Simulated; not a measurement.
**Hf$_{2}$S: single-point calculation**

System: Hf$_{2}$S (6 atoms in the cell).
Method: DFT PBEsol, scalar-relativistic, plane waves, PAW, no spin polarisation.

The structure derives from a Materials Project entry. It belongs to a series of runs on one base structure; here: kmesh: [18, 18, 4] Gamma-centred. Figures and captions count atoms from 1; the log counts them from 0 in places.

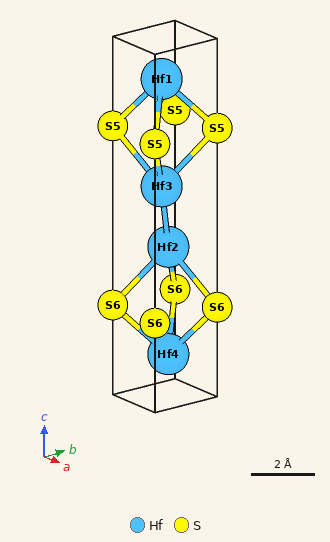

The structure as given in the input (ball-and-stick view of the cell of the calculation, seen slightly off an axis; atoms are numbered from 1 in the order of the input). An atom can appear more than once, as a periodic image. Near neighbours in the periodic cell (some may lie outside the picture): Hf has 3 Hf at 3.05 Å and 3 S at 2.62 Å; S has 6 Hf at 2.62 Å.

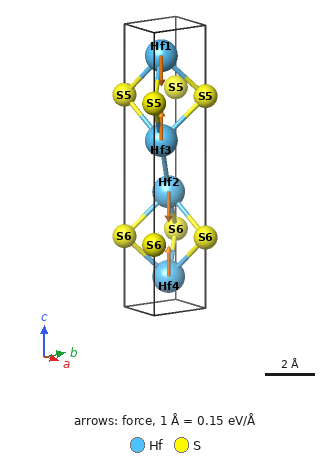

Forces on the atoms as orange arrows (ball-and-stick view of the cell of the calculation, seen slightly off an axis; atoms are numbered from 1 in the order of the input). The largest act on all 4 Hf atoms (0.19 eV/Å). The geometry is not a stationary point of this energy.

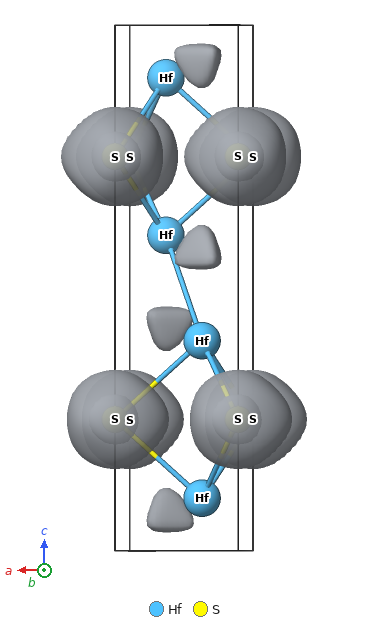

Isosurface of the electron localisation function at 0.7 (grey), seen at an oblique angle. Only the valence region is drawn (cores and ρ < 0.01 e/Å³ removed). Sticks mark near contacts. The outline is the cell set on symmetry axes. Along the contacts the grid gives the following. Hf–S (2.62 Å): the ELF is about 0.30 at the midpoint (a polar contact without a shared pair, in a metal). Hf–Hf (3.05 Å): the ELF is about 0.25 at the midpoint; no localised pair between them. The plotted fields are those of the smooth pseudo-waves, so they aren't physical inside the PAW spheres.

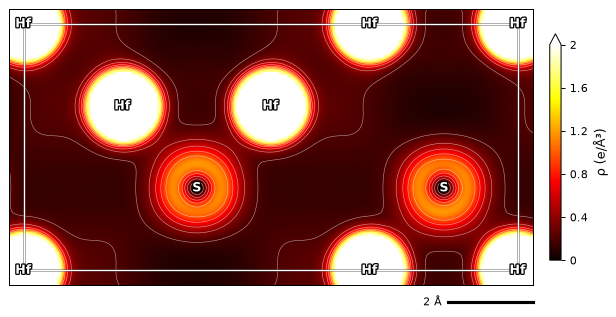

Valence charge density (pseudo) on the (110) plane of the conventional cell. The section cuts through Hf and S sites. Hf–S (2.62 Å): the density is about 0.36 e/Å³ at the midpoint. Hf–Hf (3.05 Å): ρ at the midpoint is about 0.21 e/Å³. Away from the nuclei the density in this plane falls to 0.06 e/Å³ at its lowest.

These pictures come from the run below.

Input file:
```yaml
crystal:
  lattice:
    - [3.3742737662, 0.0, 0.0]
    - [-1.6871368831, 2.9222068008, 0.0]
    - [0.0, 0.0, 11.71740703]
  atoms:
    - { symbol: Hf, position: [0.6666666667, 0.3333333333, 0.89981164] }
    - { symbol: Hf, position: [0.3333333333, 0.6666666667, 0.39981164] }
    - { symbol: Hf, position: [0.6666666667, 0.3333333333, 0.60018836] }
    - { symbol: Hf, position: [0.3333333333, 0.6666666667, 0.10018836] }
    - { symbol: S, position: [0.0, 0.0, 0.75] }
    - { symbol: S, position: [0.0, 0.0, 0.25] }
basis:
  ecutwfc: 420
kpoints:
  mp_grid: { grid: [18, 18, 4] }
hamiltonian:
  xc: pbesol
scf:
  occupations: { method: gaussian, width: 0.1 }
output:
  forces: true
  stress: true
  eigenvalues: true
  write_density: true
  write_potential: true
  elf: true
  volumetric_format: npy
```

Launch command:
```bash
dft run input.yaml --threads 1 --pin off --max-ram 2560MiB --backend cpu --events-out ev --progress --plain --runs-dir out
```

The program's output:
```
Engine: dft, x86_64-unknown-linux-gnu
Pseudopotentials: kind: paw
Pseudopotential: Hf, paw, valence charge 26, recommended cutoff 420 eV (normal), Hf.paw
Pseudopotential: S, paw, valence charge 6, recommended cutoff 420 eV (normal), S.paw
Functional definition: PBEsol
  exchange = pbesol_x
  correlation = pbesol_c
Crystal: 6 atoms, lattice volume = 115.537 Å³
Basis set: ecut = 420 eV, 2271 PW (Γ), exchange–correlation on 48×48×160 points (8 copies of the dense FFT grid, shifted against one another)
Bands: 70, of which v1, the nominal top of the filled ones, is band 58 counted from 1 (57 counted from 0)
Symmetry: 24 space group operations
Space group: P63/mmc (ITA 194), of the structure as read, at distance tolerance 4.9e-5 Å
k-points: 111 of 1296
Non-local potential: Hf, projectors of the file, l = 0: 3, l = 1: 2, l = 2: 2, l = 3: 3
Non-local potential: S, projectors of the file, l = 0: 2, l = 1: 2, l = 2: 2
PAW form: soft (Blöchl's): semilocal exchange-correlation on the pseudo side does not see the compensation charge
PAW frozen core: Hf, regenerated for the run's functional, and the local potential with it (the file was generated under x = pbe(κ = 0.804, μ = 0.2195149727645171), c = pbe(β = 0.06672455060314922))
PAW frozen core: S, regenerated for the run's functional, and the local potential with it (the file was generated under x = pbe(κ = 0.804, μ = 0.2195149727645171), c = pbe(β = 0.06672455060314922))
PAW one-centre angular grid: Hf, 590 points (default); XC on 64 Gauss nodes
PAW one-centre angular grid: S, 110 points (default); XC on 64 Gauss nodes
Initial density: superposition of atomic densities (neutral atoms: chi_scale 0, normalization atom), corrected by the library's trained network
Initial wavefunctions: pseudopotential atomic-orbital guess
Functional: x = pbesol(κ = 0.804, μ = 0.12345679012345678), c = pbesol(β = 0.046)
SCF iter   1: F=—  HF=-64168.522517 eV  |F-HF|=—  |Δ(HF+E_count)|=         —  Δρ=5.07e-3  dr2=5.32e-2  ethr=1.77e-3  ⟨swp⟩=5.1  Hψ=25012  notcnv=0  defer=34
preconditioner: auto → Kerker (q_TF=auto, 2.730 Å⁻¹)  [metal: Δε(μ)=0.031 eV  Ē_g=17.039 eV  σ=0.100 eV  W_gap=0.17  n_scr=52 (ndim 8)  ℏωp=35.9 eV  f_vac=0.000  D(μ)=2.61/eV (n_scr^D=6)]
SCF iter   2: F=—  HF=-64168.519012 eV  |F-HF|=—  |Δ(HF+E_count)|=   3.50e-3  Δρ=3.22e-3  dr2=2.48e-2  ethr=4.58e-5  ⟨swp⟩=1.5  Hψ=9066  notcnv=0  defer=44
SCF iter   3: F=—  HF=-64168.514617 eV  |F-HF|=—  |Δ(HF+E_count)|=   4.39e-3  Δρ=6.98e-4  dr2=1.34e-3  ethr=2.13e-5  ⟨swp⟩=2.0  Hψ=10761  notcnv=0  defer=44
SCF iter   4: F=—  HF=-64168.514336 eV  |F-HF|=—  |Δ(HF+E_count)|=   2.82e-4  Δρ=4.25e-4  dr2=4.05e-4  ethr=1.16e-6  ⟨swp⟩=2.0  Hψ=11714  notcnv=0  defer=44
SCF iter   5: F=—  HF=-64168.514161 eV  |F-HF|=—  |Δ(HF+E_count)|=   1.75e-4  Δρ=1.92e-4  dr2=4.12e-5  ethr=3.49e-7  ⟨swp⟩=2.0  Hψ=11910  notcnv=0  defer=44
SCF iter   6: F=—  HF=-64168.514203 eV  |F-HF|=—  |Δ(HF+E_count)|=   4.20e-5  Δρ=5.97e-5  dr2=6.97e-6  ethr=3.55e-8  ⟨swp⟩=2.0  Hψ=7610  notcnv=0  defer=44
SCF iter   7: F=—  HF=-64168.514202 eV  |F-HF|=—  |Δ(HF+E_count)|=   6.29e-7  Δρ=1.25e-5  dr2=2.54e-7  ethr=6.00e-9  ⟨swp⟩=2.0  Hψ=11862  notcnv=0  defer=44
SCF iter   8: F=-64168.514202 eV  HF=-64168.514202 eV  |F-HF|=7.73e-9  |Δ(HF+E_count)|=   7.03e-9  Δρ=2.66e-6  dr2=1.32e-8  ethr=8.62e-11  ⟨swp⟩=12.4  Hψ=55727  notcnv=0
SCF 1 converged in 8 iterations: F = -64168.514202 eV  dr2 = 1.32e-8
  greatest PAW one-centre occupation: 0.998 electrons in one spin orbital (limit 2), on the Hf atom at site 2 (counted from 0), in its partial waves of l = 3
SCF converged after 8 iterations
Free energy (F): -64168.514202 eV
Harris-Foulkes:  -64168.514202 eV  (|F-HF|=7.73e-9)
Internal energy: -64168.500552 eV  (E = F + TS)
E sigma→0 (E₀):  -64168.507377 eV
Entropy (-TS):   -0.013650 eV (-2.275 meV/atom)
Fermi energy:    18.337337 eV
--- Per-component energies (eV) ---
  E_band       = 64.662524
  E_kinetic    = 1911.798183
  E_local      = -22284.402718  (includes V_loc(G=0)·N_el)
  E_nonlocal   = -4898.870524
  E_hartree    = 10452.866915
  E_xc         = -1385.179842
  E_vxc        = -1241.590219  (∫ρ·V_xc dr)
  E_paw        = -28395.620439  (= ΣΔE_a)
  E_vpaw       = 5672.001822  (= ΣTr[D̂ρ^β])
  E_aug_tail   = -0.000002  (compensation charges beyond the density's cutoff)
  E_ewald      = -19574.220391
  E_core_change = 5.128265  (= ΣΔE_core)
  E_smearing   = -0.013650  (= −TS)
  E_closure    = 0.000000  (closes the sum)
  Σ components = -64168.514202   (vs F -64168.514202, Δ=0.00e0)
--- Forces (eV/Å), atoms counted from 1 ---
  atom   1  Hf     0.00000000     0.00000000    -0.19324259
  atom   2  Hf     0.00000000     0.00000000    -0.19324259
  atom   3  Hf    -0.00000000    -0.00000000     0.19324259
  atom   4  Hf     0.00000000     0.00000000     0.19324259
  atom   5  S     -0.00000000    -0.00000000     0.00000000
  atom   6  S      0.00000000    -0.00000000     0.00000000
  max |Σ_I F_I| component: 5.55e-17 eV/Å
--- Stress (GPa, compression-positive) ---
       -3.005727       0.000000       0.000000
        0.000000      -3.005727      -0.000000
        0.000000      -0.000000      -2.497767
  P = ⅓ Tr σ = -2.8364 GPa (-28.364 kbar)
--- Band table (eV; the first three rows and the last of 111) ---
  k-point 0: bands = ["-43.8621", "-43.8591", "-43.8142", "-43.8112", "-12.9107", "-12.7936", "-12.4504", "-12.3796", "-12.3796", "-12.3704", "-12.3704", "-12.3219", "-12.2769", "-12.2769", "-12.2674", "-12.2674", "2.9342", "3.0568", "6.1619", "6.1633", "6.1633", "6.1733", "6.1750", "6.1750", "6.1753", "6.1753", "6.1808", "6.1808", "6.1867", "6.1888", "6.1991", "6.2052", "6.2083", "6.2086", "6.2086", "6.2093", "6.2093", "6.2120", "6.2150", "6.2150", "6.2221", "6.2221", "6.2472", "6.2472", "6.2511", "6.2512", "10.4324", "11.3793", "13.7474", "14.8880", "14.8880", "15.0833", "15.0833", "15.2718", "16.7788", "18.1892", "18.2896", "18.7439", "18.7439", "18.8392", "18.8392", "19.1048", "19.1048", "20.1925", "20.1925", "20.9025", "21.1163", "21.1163", "21.4371", "21.5144"]
  k-point 1: bands = ["-43.8617", "-43.8595", "-43.8138", "-43.8116", "-12.8969", "-12.8156", "-12.4267", "-12.3784", "-12.3784", "-12.3718", "-12.3718", "-12.3374", "-12.2754", "-12.2754", "-12.2687", "-12.2687", "2.9517", "3.0384", "6.1630", "6.1645", "6.1645", "6.1706", "6.1722", "6.1722", "6.1767", "6.1767", "6.1801", "6.1801", "6.1876", "6.1902", "6.1980", "6.2033", "6.2100", "6.2100", "6.2101", "6.2104", "6.2104", "6.2126", "6.2148", "6.2148", "6.2206", "6.2206", "6.2472", "6.2472", "6.2511", "6.2511", "10.5398", "11.1913", "14.0061", "14.9147", "14.9147", "15.0526", "15.0526", "15.0623", "16.8780", "17.6273", "18.6790", "18.6790", "18.7759", "18.7759", "18.9593", "19.3657", "19.3657", "20.2762", "20.2762", "20.4385", "20.7678", "20.7678", "21.3043", "21.3043"]
  k-point 2: bands = ["-43.8606", "-43.8606", "-43.8127", "-43.8127", "-12.8600", "-12.8600", "-12.3783", "-12.3783", "-12.3752", "-12.3752", "-12.3752", "-12.3752", "-12.2719", "-12.2719", "-12.2719", "-12.2719", "2.9946", "2.9946", "6.1661", "6.1661", "6.1680", "6.1680", "6.1680", "6.1680", "6.1784", "6.1784", "6.1784", "6.1784", "6.1896", "6.1896", "6.1996", "6.1996", "6.2114", "6.2114", "6.2114", "6.2114", "6.2123", "6.2123", "6.2170", "6.2170", "6.2170", "6.2170", "6.2472", "6.2472", "6.2511", "6.2511", "10.8301", "10.8301", "14.5545", "14.5545", "14.9817", "14.9817", "14.9817", "14.9817", "17.1665", "17.1665", "18.6828", "18.6828", "18.6828", "18.6828", "19.7207", "19.7207", "19.8916", "19.8916", "19.8916", "19.8916", "20.8900", "20.8900", "20.8900", "20.8900"]
  k-point 110: bands = ["-43.8183", "-43.8183", "-43.8155", "-43.8155", "-12.7395", "-12.7395", "-12.7014", "-12.7014", "-12.6772", "-12.6772", "-12.4811", "-12.4811", "-12.4101", "-12.4101", "-12.3659", "-12.3659", "4.2191", "4.2191", "6.1748", "6.1748", "6.1829", "6.1829", "6.1852", "6.1852", "6.1856", "6.1856", "6.1921", "6.1921", "6.1949", "6.1949", "6.2002", "6.2002", "6.2021", "6.2021", "6.2065", "6.2065", "6.2144", "6.2144", "6.2171", "6.2171", "6.2359", "6.2359", "6.2360", "6.2360", "6.2625", "6.2625", "11.8515", "11.8515", "12.0329", "12.0329", "12.7508", "12.7508", "16.6072", "16.6072", "17.0563", "17.0563", "17.5369", "17.5369", "18.4800", "18.4800", "20.4979", "20.4979", "21.0679", "21.0679", "21.5757", "21.5757", "22.2590", "22.2590", "22.4547", "22.4547"]
```

Results in brief:

- outcome: converged
- space group (tolerance 0.01 Å): P6₃/mmc (194)
- electrons treated: 116
- free energy: −64168.5142 eV
- Fermi energy: 18.337 eV
- gap on the k-point mesh: none (metallic)
- pressure: −2.84 GPa
- largest force (length of the vector): 0.193 eV/Å
- hardware: 1 thread of AMD EPYC (Zen 5), 32 GiB of memory available, shared host
- wall time: 16 s
- peak memory: 0.86 GiB

Remarks:

Spin–orbit coupling is left out, which matters for Hf.
